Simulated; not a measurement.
A periodic structure is given below.

```yaml
crystal:
  lattice:
    - [4.19652, 0.00000, 0.00000]
    - [0.00000, 4.19652, 0.00000]
    - [0.00000, 0.00000, 6.70761]
  atoms:
    - { symbol: Si, position: [0.50000, 0.00000, 0.17500] }
    - { symbol: Si, position: [0.00000, 0.50000, 0.82500] }
    - { symbol: Ru, position: [0.00000, 0.00000, 0.00000] }
    - { symbol: Ru, position: [0.50000, 0.50000, 0.00000] }
    - { symbol: Sm, position: [0.50000, 0.00000, 0.67900] }
    - { symbol: Sm, position: [0.00000, 0.50000, 0.32100] }
```

Before looking at a picture, describe the arrangement of atoms.

It has the composition SmSiRu. The structure has P4/nmm (No. 129) symmetry and a primitive tetragonal lattice. In terms of structure types, this is PbFCl type. Atoms per cell: 6 (2 Sm, 2 Si, 2 Ru). Around each Si lie six Sm and four Ru (3.12 to 3.38 Å to Sm, 2.40 Å to Ru). About every Sm there are six Si and four Ru (3.12 to 3.38 Å to Si, 3.01 Å to Ru). Not all metal-metal contacts are counted. The bonds build a three-dimensional framework.

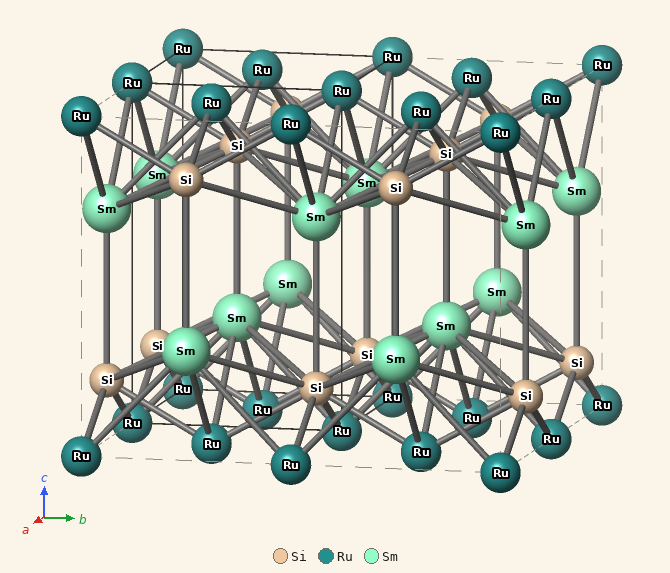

The image is a ball-and-stick drawing of a crystal, viewed slightly off an axis. The solid frame is a single conventional unit cell within a 2×2×1 block. Colours: samarium green, silicon light orange, ruthenium teal.

About the cell: it is a structure as deposited in the Crystallography Open Database, scaled to 101.0 % of the listed volume, and it is unrelaxed. An electronic-structure calculation with the program was run on it.

At this level of theory the cell isn't at rest (compressed, at 6 GPa), so its distances can differ from those at equilibrium, the more so the softer the solid.

The run behind this (6 atoms in its input) needed 2 min of wall time on one thread (processor not recorded). The program was a development build.
